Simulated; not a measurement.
# Calculations on AlGaN2

**1. Relaxation**

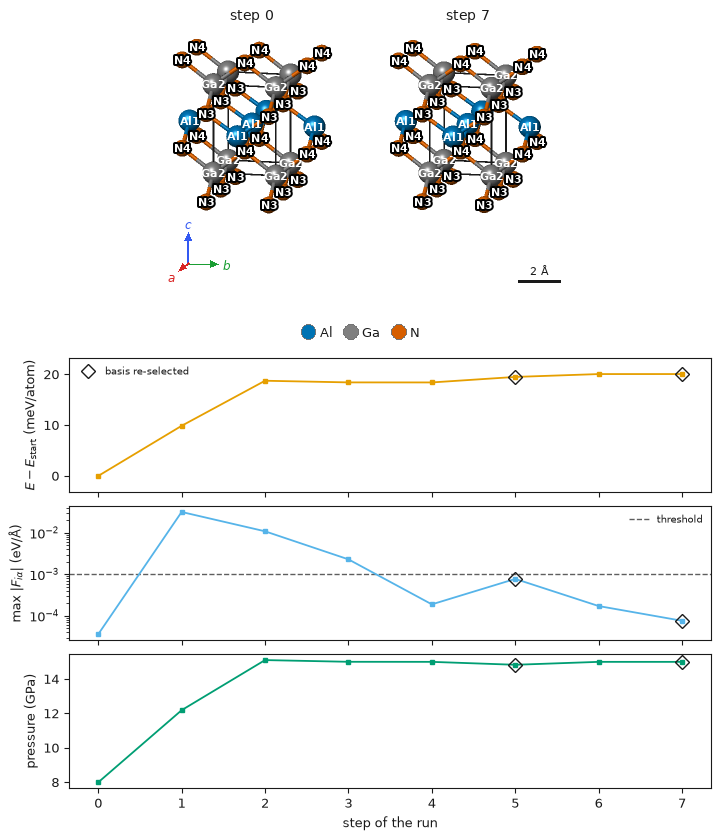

First and last geometry of a relaxation of solid AlGaN$_{2}$ (set up in P-4m2), with the history of the run. The picture is a ball-and-stick view of the cell of the calculation, seen slightly off an axis.

Case: relaxed at 15 GPa.

Theory: DFT LDA, scalar-relativistic, plane waves, PAW. Settings: plane-wave cutoff 420 eV; k-point mesh 8 × 8 × 6; occupations fixed; target pressure 15 GPa; no spin polarisation; cell and atoms relaxed; force threshold 0.001 eV/Å; at most 60 steps.

What do the curves and the structures tell?

It converged. The atoms keep their places relative to the cell (all moves are under 0.005 Å). Cell: a = b 3.079 → 3.052 Å (−0.9 %), c 4.330 → 4.287 Å (−1.0 %). Volume −2.7 %. Some distances before and after: Al1–N3 1.857 → 1.840 Å, Ga2–N3 1.907 → 1.890 Å. The space group stays P-4m2 (No. 115). Over 5 accepted moves (7 points after the start) the energy rises by 20.1 meV per atom. With the target pressure of 15 GPa, the enthalpy E + pV changes by −6.3 meV per atom. Pressure: 8.00 GPa at the start and 15.00 GPa at the end. The SCF was repeated twice at an unchanged geometry on a basis and grid sized afresh for the cell, which shifted the energy by 1.1 meV per atom at most.

**2. Relaxation**

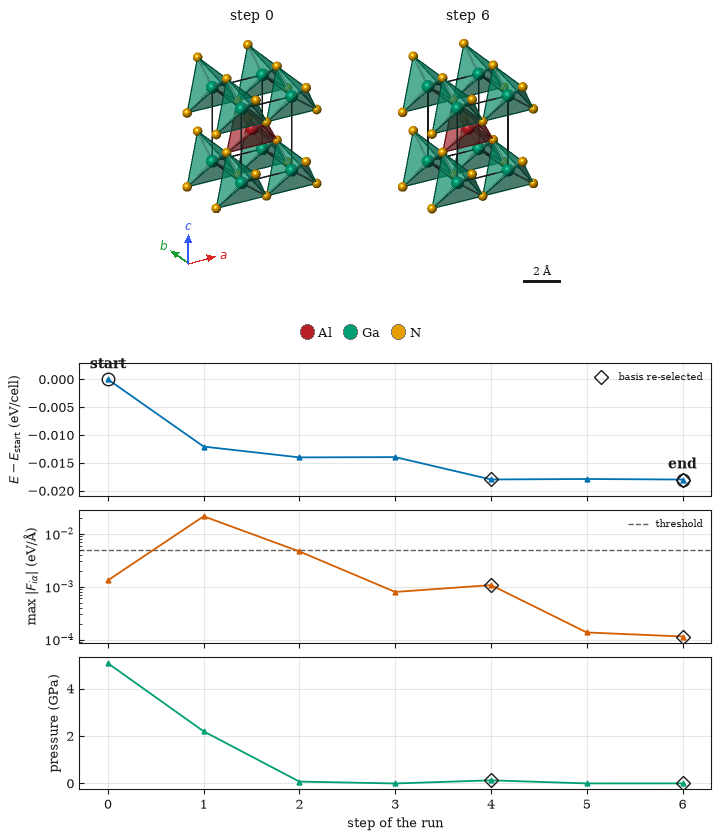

First and last geometry of a relaxation of solid AlGaN2 (set up in P-4m2), with the history of the run. The picture is a polyhedral view of the cell of the calculation, seen from a free direction.

Level of theory: DFT PBE, scalar-relativistic, plane waves, PAW. (plane-wave cutoff 420 eV; k-point mesh 8 × 8 × 6; occupations gaussian; smearing width 0.02 eV; no spin polarisation; cell and atoms relaxed; force threshold 0.005 eV/Å; at most 80 steps)

> What do the curves and the structures tell?

It converged. The energy falls by 18.0 meV per cell of the calculation in 4 accepted moves (6 points after the start). Largest force component: 0.0013 eV/Å at the start, 0.00011 eV/Å at the end. The pressure goes from 5.07 to 0.00 GPa. The SCF was repeated twice at an unchanged geometry on a basis and grid sized afresh for the cell, which shifted the energy by 4.0 meV per cell of the calculation at most. The atoms keep their places relative to the cell (all moves are under 0.005 Å). Cell: a = b 3.141 → 3.168 Å (+0.9 %), c 4.424 → 4.463 Å (+0.9 %). Volume +2.7 %. Near-neighbour distances that change, for instance: Ga–N 1.951 → 1.968 Å, Al–N 1.891 → 1.908 Å. The space group stays P-4m2 (No. 115).

**3. A change**

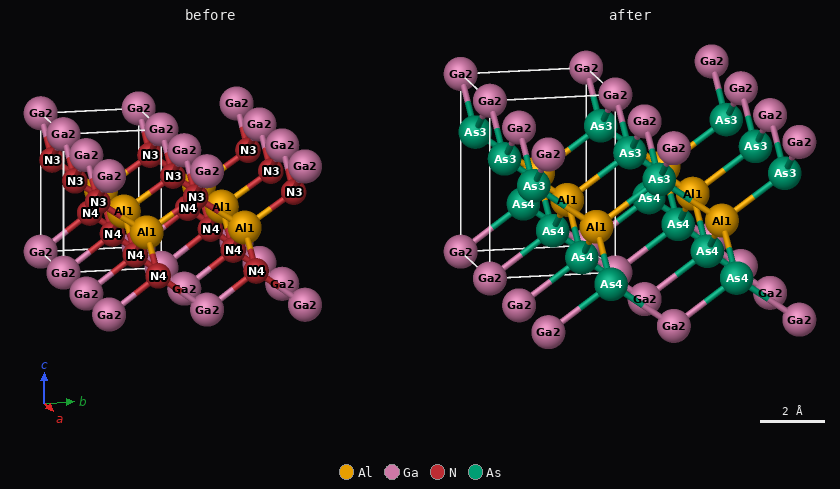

Left: crystalline AlGaN₂ (set up in P-4m2). Right: the same structure after one change, at the same scale. Style: ball-and-stick. Shown: the cell of the calculation, repeated 3 × 2 × 1 with one cell outlined, slightly off an axis.

Method: DFT PBE, scalar-relativistic, plane waves, PAW. Set-up: plane-wave cutoff 420 eV; k-point mesh 8 × 8 × 6; occupations gaussian; smearing width 0.02 eV; no spin polarisation.

Q: What distinguishes the right structure from the left one?

A: Every nitrogen atom is replaced by arsenic, which gives AlGaAs$_{2}$. Cell and atoms are relaxed again (to zero pressure within 0.1 GPa, forces under 0.01 eV/Å).

Q: And its effect?

A: The volume per atom goes from 11.20 to 23.60 Å³. Cell: a = b 3.168 → 4.059 Å (+28.1 %), c 4.463 → 5.731 Å (+28.4 %). Volume +110.7 %. The space group stays P-4m2 (No. 115).

**4. Scan**

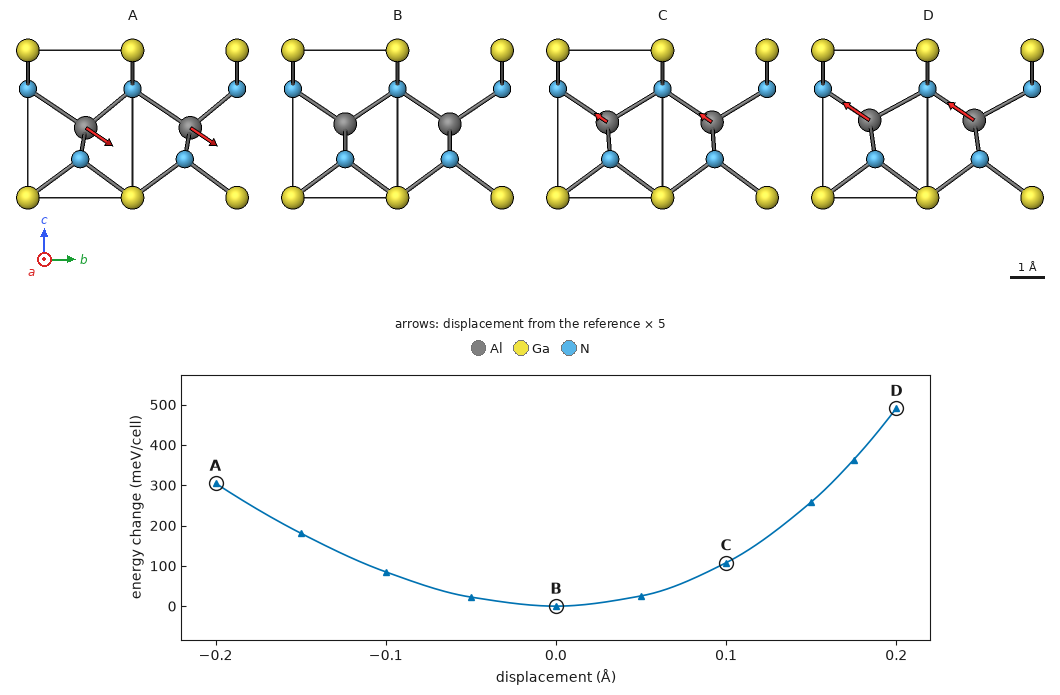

Energy scan for a crystal of AlGaN2 (P-4m2), in which the whole Al sublattice is shifted rigidly, towards the nearest copy of atom 3 (N) at 1.891 Å, all else fixed. The lettered frames are marked on the plot. A ball-and-stick model of the cell of the calculation, repeated 2 × 2 × 1 with one cell outlined, seen along the a axis. Red arrows: displacements from the reference.

Computed with DFT r2SCAN, scalar-relativistic, plane waves, PAW. Set-up: plane-wave cutoff 500 eV; k-point mesh 8 × 8 × 6; occupations cold; smearing width 0.2 eV; no spin polarisation. Energies (free energies at the smearing named) are counted from the cell as listed in its source, which wasn't relaxed.

### Describe the profile.

The lowest computed point lies at the displacement 0.00 Å (0 meV/cell). The end points stand at 305 meV/cell (−0.20 Å) and 491 meV/cell (0.20 Å). The curvature at zero is about 19 eV/Å² per cell. The well is lopsided: at ±0.200 Å the energy is 1.6 times higher on the positive side. At the highest point the shortest interatomic distance is 1.69 Å, against 1.89 Å in the reference. The distortion takes the space group from P-4m2 to Pm.

Wall-clock times with 4 atoms in the input, where recorded: r2SCAN single point (10 runs), 13 to 31 s each; PBE cell relaxation (2 runs), 29 to 30 s each; LDA cell relaxation, 39 s. They ran on one thread of various Arm Neoverse and Intel Xeon processors. Launch command of the longest: `dft run input.yaml --threads 1 --pin off --max-ram 3072MiB --backend cpu --events-out ev --progress --plain --runs-dir out`. Each time covers all that its run computed. The hosts were shared with other jobs. The program was a development build.
